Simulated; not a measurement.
# MnO (P6_3mc): notebook

The runs below take MnO through single point, with PBEsol.

All numbers are computed with an electronic-structure code; they aren't measurements. Logs are shortened: lines on timing, memory, paths and dates and some standing lists are left out, and cuts for length are marked.

### 1 The structure

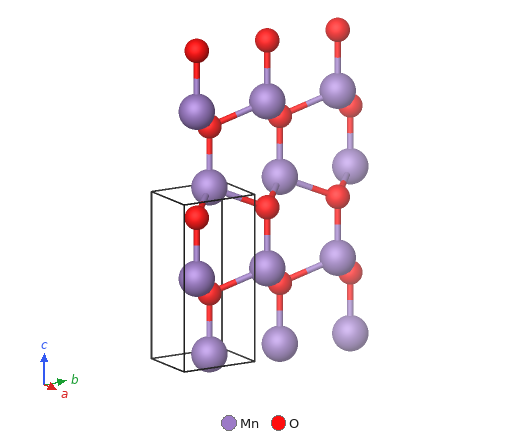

The structure, seen slightly off an axis (manganese light purple, oxygen red).

Measurements of this composition are mostly on another form, of space group No. 225.

### 2 Single point, PBEsol, collinear spin, ferromagnetic start

input.yaml reads:

```yaml
crystal:
  lattice:
    - [3.3717, 0.0, 0.0]
    - [-1.68585, 2.9199778539, 0.0]
    - [0.0, 0.0, 5.3855]
  atoms:
    - { symbol: Mn, position: [0.6666666667, 0.3333333333, 0.51096], spin: 5.5 }
    - { symbol: Mn, position: [0.3333333333, 0.6666666667, 0.01096], spin: 5.5 }
    - { symbol: O, position: [0.6666666667, 0.3333333333, 0.87547] }
    - { symbol: O, position: [0.3333333333, 0.6666666667, 0.37547] }
hamiltonian:
  xc: pbesol
  pseudopotentials: { kind: paw }
magnetization:
  spin_polarized: true
kpoints:
  mp_grid: { grid: [9, 9, 5] }
scf:
  occupations: { method: fermi_dirac, width: 0.05 }
output:
  forces: true
  stress: true
  eigenvalues: true
```

Potentials or basis: built-in PAW.

Run with:

```
$ dft run input.yaml --threads 2 --pin off --max-ram 5632MiB --backend cpu --events-out ev --progress --plain --runs-dir out
```

Log:

```text
Warning: where an SCF of this run starts from atoms to list the orders of its open shells, Mn (sites 0, 1, from 0) starts with 5.00 μB on its 3d shell, in the place of the 5.50 μB that the deck gives it: its open shells can hold no more by Hund's first rule. To start from spheres of the given moment, type scf.initial_density.shell_occupations: []
Warning: RAYON_NUM_THREADS=2 ignored (pool sized by the plan → 2); use --threads N
Engine: dft, x86_64-unknown-linux-gnu
Pseudopotentials: kind: paw
Pseudopotential: Mn, paw, valence charge 15, recommended cutoff 420 eV (normal), Mn.paw
Pseudopotential: O, paw, valence charge 6, recommended cutoff 420 eV (normal), O.paw
Functional definition: PBEsol
  exchange = pbesol_x
  correlation = pbesol_c
Crystal: 4 atoms, lattice volume = 53.022 Å³
Basis set: ecut = 420 eV, 1085 PW (Γ), exchange–correlation on 48×48×72 points (8 copies of the dense FFT grid, shifted against one another)
Bands: 32, of which v1, the nominal top of the filled ones, is band 21 counted from 1 (20 counted from 0)
Symmetry: 12 space group operations
Space group: P63mc (ITA 186), of the structure as read, at distance tolerance 3.8e-5 Å
Magnetic group: BNS 186.203 (UNI 1433), of the structure as read, at distance tolerance 3.8e-5 Å
k-points: 36 of 405 (time reversal used)
Non-local potential: Mn, projectors of the file, l = 0: 3, l = 1: 2, l = 2: 3, l = 3: 1
Non-local potential: O, projectors of the file, l = 0: 2, l = 1: 2, l = 2: 1
PAW form: soft (Blöchl's): semilocal exchange-correlation on the pseudo side does not see the compensation charge
PAW frozen core: Mn, regenerated for the run's functional, and the local potential with it (the file was generated under x = pbe(κ = 0.804, μ = 0.2195149727645171), c = pbe(β = 0.06672455060314922))
PAW frozen core: O, regenerated for the run's functional, and the local potential with it (the file was generated under x = pbe(κ = 0.804, μ = 0.2195149727645171), c = pbe(β = 0.06672455060314922))
PAW one-centre angular grid: Mn, 590 points (default); XC on 64 Gauss nodes
PAW one-centre angular grid: O, 110 points (default); XC on 64 Gauss nodes
Initial density: superposition of atomic densities (chi_scale 0.1, normalization cell, long waves kept (reshape's long-wave potential 0.00 eV rms))
Starting moments: Σ|m| = 11 μB on 2 of 4 sites
Initial wavefunctions: pseudopotential atomic-orbital guess
Functional: x = pbesol(κ = 0.804, μ = 0.12345679012345678), c = pbesol(β = 0.046)
SCF iter   1: F=—  HF=-8859.254543 eV  |F-HF|=—  |Δ(HF+E_count)|=         —  Δρ=7.83e-2 (↑7.48e-2 ↓7.83e-2)  dr2=9.68e0  dr2_m=1.79e-1  M=9.850 μB ∫|m|=9.850 μB  β_m=0.30  ethr=3.10e-3  ⟨swp⟩=5.6  Hψ=8203  notcnv=0
Mixer restart at iter 1: flushing history
preconditioner: auto → Kerker (q_TF=auto, 2.624 Å⁻¹)  [metal: Δε(μ)=0.023 eV  Ē_g=11.005 eV  σ=0.050 eV  W_gap=0.11  n_scr=22 (ndim 8)  ℏωp=26.0 eV  f_vac=0.000  D(μ)=1.56/eV (n_scr^D=8)]
spin=Collinear: Kerker preconditioning applied to the charge; magnetization (m = ρ↑ − ρ↓) channel mixes plain (no charge-response kernel on spin).
SCF iter   2: F=—  HF=-8858.553295 eV  |F-HF|=—  |Δ(HF+E_count)|=   7.01e-1  Δρ=3.90e-2 (↑3.28e-2 ↓3.90e-2)  dr2=2.50e0  dr2_m=7.21e-2  M=9.975 μB ∫|m|=9.975 μB  β_m=0.41  ethr=3.10e-3  ⟨swp⟩=3.1  Hψ=5204  notcnv=0  defer=193
SCF iter   3: F=—  HF=-8858.529240 eV  |F-HF|=—  |Δ(HF+E_count)|=   2.41e-2  Δρ=1.88e-2 (↑1.16e-2 ↓1.88e-2)  dr2=4.35e-1  dr2_m=4.36e-2  M=9.980 μB ∫|m|=9.980 μB  β_m=0.68  ethr=3.10e-3  ⟨swp⟩=2.9  Hψ=4226  notcnv=0  defer=187
SCF iter   4: F=—  HF=-8858.464167 eV  |F-HF|=—  |Δ(HF+E_count)|=   6.51e-2  Δρ=5.97e-3 (↑5.97e-3 ↓4.94e-3)  dr2=6.04e-2  dr2_m=5.39e-4  M=9.989 μB ∫|m|=9.989 μB  β_m=0.72  ethr=1.04e-3  ⟨swp⟩=2.3  Hψ=3561  notcnv=0  defer=187
SCF iter   5: F=—  HF=-8858.469983 eV  |F-HF|=—  |Δ(HF+E_count)|=         —  Δρ=3.16e-3 (↑2.99e-3 ↓3.16e-3)  dr2=1.49e-2  dr2_m=2.28e-4  M=9.988 μB ∫|m|=9.988 μB  β_m=0.72  ethr=1.44e-4  ⟨swp⟩=2.3  Hψ=3679  notcnv=0  defer=187
Mixer restart at iter 5: flushing history
SCF iter   6: F=—  HF=-8858.473488 eV  |F-HF|=—  |Δ(HF+E_count)|=   3.50e-3  Δρ=1.48e-3 (↑1.48e-3 ↓1.25e-3)  dr2=2.85e-3  dr2_m=2.69e-4  M=9.989 μB ∫|m|=9.989 μB  β_m=0.79  ethr=3.54e-5  ⟨swp⟩=2.7  Hψ=4038  notcnv=0  defer=187
SCF iter   7: F=—  HF=-8858.475317 eV  |F-HF|=—  |Δ(HF+E_count)|=   1.83e-3  Δρ=8.83e-4 (↑8.83e-4 ↓6.37e-4)  dr2=9.73e-4  dr2_m=3.20e-5  M=9.988 μB ∫|m|=9.988 μB  β_m=0.87  ethr=6.78e-6  ⟨swp⟩=2.5  Hψ=3706  notcnv=0  defer=187
SCF iter   8: F=—  HF=-8858.476120 eV  |F-HF|=—  |Δ(HF+E_count)|=   8.03e-4  Δρ=2.67e-4 (↑2.67e-4 ↓2.59e-4)  dr2=1.87e-4  dr2_m=5.02e-7  M=9.988 μB ∫|m|=9.988 μB  β_m=0.93  ethr=2.32e-6  ⟨swp⟩=2.9  Hψ=4298  notcnv=0  defer=187
SCF iter   9: F=—  HF=-8858.476173 eV  |F-HF|=—  |Δ(HF+E_count)|=   5.33e-5  Δρ=1.56e-4 (↑1.56e-4 ↓8.61e-5)  dr2=2.03e-5  dr2_m=2.00e-6  M=9.988 μB ∫|m|=9.988 μB  β_m=0.96  ethr=4.45e-7  ⟨swp⟩=2.4  Hψ=3312  notcnv=0  defer=187
SCF iter  10: F=—  HF=-8858.476168 eV  |F-HF|=—  |Δ(HF+E_count)|=   5.19e-6  Δρ=5.26e-5 (↑5.25e-5 ↓5.26e-5)  dr2=4.41e-6  dr2_m=7.12e-8  M=9.988 μB ∫|m|=9.988 μB  β_m=0.98  ethr=4.83e-8  ⟨swp⟩=2.0  Hψ=3195  notcnv=0  defer=187
SCF iter  11: F=—  HF=-8858.476170 eV  |F-HF|=—  |Δ(HF+E_count)|=   1.68e-6  Δρ=1.10e-5 (↑1.04e-5 ↓1.10e-5)  dr2=2.64e-7  dr2_m=6.93e-9  M=9.988 μB ∫|m|=9.988 μB  β_m=0.99  ethr=1.05e-8  ⟨swp⟩=2.1  Hψ=3092  notcnv=0  defer=187
SCF iter  12: F=-8858.476170 eV  HF=-8858.476170 eV  |F-HF|=7.70e-8  |Δ(HF+E_count)|=   1.46e-7  Δρ=8.53e-6 (↑6.16e-6 ↓8.53e-6)  dr2=9.32e-8  dr2_m=1.07e-9  M=9.988 μB ∫|m|=9.988 μB  ethr=2.38e-10  ⟨swp⟩=8.0  Hψ=9994  notcnv=0
SCF 1 converged in 12 iterations: F = -8858.476170 eV  dr2 = 9.32e-8
WARN: an SCF from antiferromagnetic starting moments (-5.50, 5.50, 0.00, 0.00 Bohr magnetons, atom by atom) was not made, by what the run has read of turns of its moments that order reads lower: the deck asks for what bars it, or types moments that do (magnetization.spin_polarized, in the input reference, names some of the keys), or the run goes by scf.lower_state_search: light, the default, which as a rule tries one only behind a close that has lost an order of both signs, or on which an open d or half-filled 4f shell of a PAW file has lost a moment that was set nearer to Hund's than to what is left; or, under a Hubbard U, one that names an f shell that the input leaves bare beside given moments, or a larger moment for a shell of low spin that is given one. standard, with a start from the atoms, tries one behind each close (in a relaxation, ahead of its steps or at their end). To set out from that order, type those moments (crystal.atoms[].spin; where shells were raised to Hund's moment, beside crystal.symmetry.detect: false) under scf.lower_state_search: light. The bands of the close that named these starting moments, or of the one ahead of a search that led to it (under cold or Methfessel-Paxton smearing those of the Gaussian ahead of it) read a cost of -720.72 meV for the turn to them, carried on from a small turn (-720.72 by the pairs of d shells alone)
SCF converged after 12 iterations
Magnetization: 9.9881 μB (25.9941 up, 16.0059 down)
Absolute magnetization: 9.9881 μB (∫|ρ↑−ρ↓|, with the PAW one-centre terms)
Spin contamination: 0.0126 ħ² per cell (⟨S²⟩ above its minimum at these occupations)
Per-site moments (μB) at R_I (Å): [(3.8239777282890226, 0.8097657995624999), (3.8239777282890235, 0.8097657995625), (0.2224976134240428, 0.8097657995624999), (0.22249761342404428, 0.8097657995625)]
Free energy (F): -8858.476170 eV
Harris-Foulkes:  -8858.476170 eV  (|F-HF|=7.70e-8)
Internal energy: -8858.472813 eV  (E = F + TS)
E sigma→0 (E₀):  -8858.474491 eV
Entropy (-TS):   -0.003357 eV (-0.839 meV/atom)
Fermi energy:    10.625022 eV
--- Per-component energies (eV) ---
  E_band       = -615.922650
  E_kinetic    = 945.761265
  E_local      = -5216.913883  (includes V_loc(G=0)·N_el)
  E_nonlocal   = 606.335989
  E_hartree    = 2101.126114
  E_xc         = -364.562794
  E_vxc        = -468.055811  (∫ρ·V_xc dr)
  E_paw        = -2858.460151  (= ΣΔE_a)
  E_vpaw       = -685.301376  (= ΣTr[D̂ρ^β])
  E_aug_tail   = 0.004804  (compensation charges beyond the density's cutoff)
  E_ewald      = -4072.174031
  E_core_change = 0.409876  (= ΣΔE_core)
  E_smearing   = -0.003357  (= −TS)
  E_closure    = -0.000000  (closes the sum)
  Σ components = -8858.476170   (vs F -8858.476170, Δ=0.00e0)
--- Forces (eV/Å), atoms counted from 1 ---
  atom   1  Mn     0.00000000     0.00000000    -0.59090471
  atom   2  Mn     0.00000000    -0.00000000    -0.59090471
  atom   3  O      0.00000000    -0.00000000     0.59089210
  atom   4  O      0.00000000     0.00000000     0.59089210
  max |Σ_I F_I| component: 2.52e-5 eV/Å
--- Stress (GPa, compression-positive) ---
       -1.625882       0.000000       0.000000
        0.000000      -1.625882       0.000000
        0.000000      -0.000000       5.627401
  P = ⅓ Tr σ = 0.7919 GPa (7.919 kbar)
--- Band table (eV; the first three rows and the last of 72) ---
  k-point 0 ↑: bands = ["-70.9184", "-70.9152", "-39.8131", "-39.8085", "-39.8085", "-39.8024", "-39.8024", "-39.7745", "-9.4005", "-8.8626", "3.3733", "4.1360", "4.3197", "4.3197", "4.6695", "4.6695", "7.4391", "7.4391", "7.9359", "7.9917", "7.9917", "8.9907", "9.5526", "9.5526", "10.6259", "10.6259", "10.6813", "14.1735", "16.0989", "21.9686", "21.9686", "22.6203"]
  k-point 1 ↑: bands = ["-70.9180", "-70.9155", "-39.8094", "-39.8080", "-39.8080", "-39.8030", "-39.8030", "-39.7782", "-9.3484", "-8.9129", "3.3461", "3.9504", "4.3408", "4.3408", "4.6219", "4.6219", "7.5085", "7.5085", "7.9672", "7.9672", "8.2248", "9.2177", "9.6409", "9.6409", "10.5186", "10.5186", "10.7428", "13.4756", "16.8069", "21.5159", "21.9398", "21.9398"]
  k-point 2 ↑: bands = ["-70.9173", "-70.9163", "-39.8064", "-39.8064", "-39.8045", "-39.8045", "-39.7998", "-39.7879", "-9.2125", "-9.0459", "3.3791", "3.6035", "4.4067", "4.4067", "4.5128", "4.5128", "7.6796", "7.6796", "7.8614", "7.8614", "8.8496", "9.3207", "9.8968", "9.8968", "10.2374", "10.2374", "11.2463", "12.3037", "18.1043", "19.7068", "21.9781", "21.9781"]
  k-point 35 ↓: bands = ["-66.1549", "-66.1549", "-35.1575", "-35.1575", "-35.1451", "-35.1410", "-35.1218", "-35.1218", "-8.3176", "-8.3176", "4.6288", "4.6288", "4.9333", "4.9958", "5.9614", "5.9614", "11.0693", "11.2670", "11.9496", "11.9496", "12.5139", "12.5509", "12.8023", "12.8023", "13.1911", "13.1911", "17.8025", "17.9565", "18.2198", "18.2198", "19.9417", "19.9417"]
```

It took 2.3 s on 2 threads of AMD EPYC 9R45 (Zen 5), shared host; peak memory 0.49 GiB.

Results:

| Quantity | Value |
| --- | --- |
| Free energy | -8858.4762 eV |
| Pressure | 0.8 GPa |
| Largest force | 0.591 eV/Å |
| Band gap on the k mesh | none (metal or under the smearing width) |
| Net moment | 9.99 μB per cell |
| Absolute moment | 9.99 μB per cell |
| Site moments | Mn +3.82; O +0.22 μB |

Forces on the atoms (eV/Å):
```
Mn   0.000  0.000 -0.591
Mn   0.000  0.000 -0.591
O    0.000  0.000  0.591
O    0.000  0.000  0.591
```

Levels at points of the mesh, in eV from the Fermi level:
Spin up:
```
           k point  band 22  band 23  band 24  band 25  band 26  band 27  band 28  band 29  band 30  band 31
(0.00, 0.00, 0.00)    -1.63    -1.07    -1.07     0.00     0.00     0.06     3.55     5.47    11.34    11.34
```
Spin down:
```csv
k point,band 14,band 15,band 16,band 17,band 18,band 19
"(0.00, 0.00, 0.00)",-4.98,-4.78,-4.78,-0.19,0.92,0.92
```

Caveat: the magnetic or orbital state may not be the lowest; the pressure holds a Pulay correction of +0.5 GPa for the finite cutoff; semilocal functionals often make such compounds metallic where correlation or magnetic order opens a gap, which also shifts bond lengths; only a ferromagnetic start was run, and an antiferromagnetic order may lie lower in energy; the PAW data sets come from PBE, with cores solved anew for the run's functional, which leaves a small shift of forces and pressure.

(Continued in part 2 of 2.)
